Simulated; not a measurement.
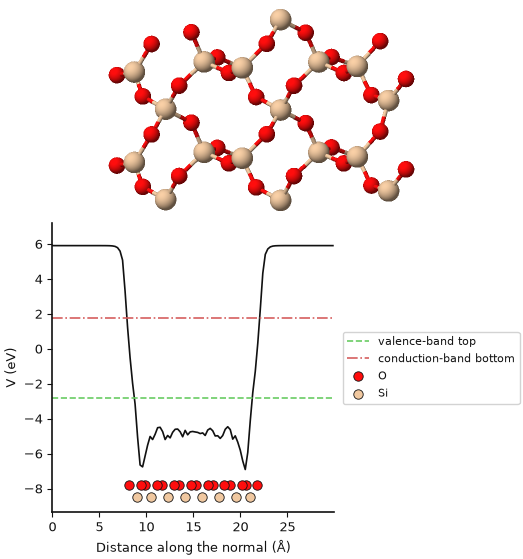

Plane-averaged electrostatic potential energy of an electron across the slab; circles at the bottom mark the heights of the atoms (positions after relaxation). The structure is drawn too.

This input was run:

```
crystal:
  lattice:
    - [4.9207348796, 0.0, 0.0]
    - [-2.4603674398, 4.261481411, 0.0]
    - [0.0, 0.0, 29.9684716895]
  atoms:
    - { symbol: O, position: [0.855972879, 0.5867893381, 0.2502630123] }
    - { symbol: Si, position: [0.0, 0.4688583652, 0.2892077293] }
    - { symbol: O, position: [0.730816459, 0.144027121, 0.3104893754] }
    - { symbol: O, position: [0.144027121, 0.730816459, 0.3281524462] }
    - { symbol: Si, position: [0.4688583652, 0.0, 0.3494340923] }
    - { symbol: O, position: [0.4132106619, 0.269183541, 0.3707157385] }
    - { symbol: O, position: [0.5867893381, 0.855972879, 0.3883788093] }
    - { symbol: Si, position: [0.5311416348, 0.5311416348, 0.4096604554] }
    - { symbol: O, position: [0.855972879, 0.5867893381, 0.4309421015] }
    - { symbol: O, position: [0.269183541, 0.4132106619, 0.4486051723] }
    - { symbol: Si, position: [0.0, 0.4688583652, 0.4698868185] }
    - { symbol: O, position: [0.730816459, 0.144027121, 0.4911684646] }
    - { symbol: O, position: [0.144027121, 0.730816459, 0.5088315354] }
    - { symbol: Si, position: [0.4688583652, 0.0, 0.5301131815] }
    - { symbol: O, position: [0.4132106619, 0.269183541, 0.5513948277] }
    - { symbol: O, position: [0.5867893381, 0.855972879, 0.5690578985] }
    - { symbol: Si, position: [0.5311416348, 0.5311416348, 0.5903395446] }
    - { symbol: O, position: [0.855972879, 0.5867893381, 0.6116211907] }
    - { symbol: O, position: [0.269183541, 0.4132106619, 0.6292842615] }
    - { symbol: Si, position: [0.0, 0.4688583652, 0.6505659077] }
    - { symbol: O, position: [0.730816459, 0.144027121, 0.6718475538] }
    - { symbol: O, position: [0.144027121, 0.730816459, 0.6895106246] }
    - { symbol: Si, position: [0.4688583652, 0.0, 0.7107922707] }
    - { symbol: O, position: [0.5867893381, 0.855972879, 0.7497369877] }
basis:
  ecutwfc: 500
kpoints:
  mp_grid: { grid: [6, 6, 1] }
hamiltonian:
  xc: r2scan
scf:
  occupations: { method: gaussian, width: 0.05 }
output:
  forces: true
  eigenvalues: true
relax:
  adjacent_minimum: "off"
  f_tol: 0.02
  max_steps: 60
efield:
  axis: 3
  dipole_correction: true
  ramp_width: 0.04
```

Command:
```bash
dft run input.yaml --threads 2 --pin off --max-ram 5120MiB --backend cpu --events-out ev --progress --plain --runs-dir out
```

> What are the ionisation potential and the electron affinity of the slab?

From the vacuum level at the right face the ionisation potential is 8.71 eV and the electron affinity 4.17 eV; the left face gives the same. The slab's gap, their difference before rounding, is 4.53 eV. The two vacuum levels agree, so the slab has no net dipole along its normal.

> How thick are slab and vacuum?

The outermost atoms are 13.6 Å apart, which leaves 16.3 Å of vacuum in a cell 30.0 Å high.

The r2SCAN relaxation behind this (24 atoms in its input) took 39 min of wall time on 2 threads of Intel Xeon 6975P-C (Granite Rapids), with a peak memory of 2.6 GiB. The host was shared with other jobs. The program was a development build.
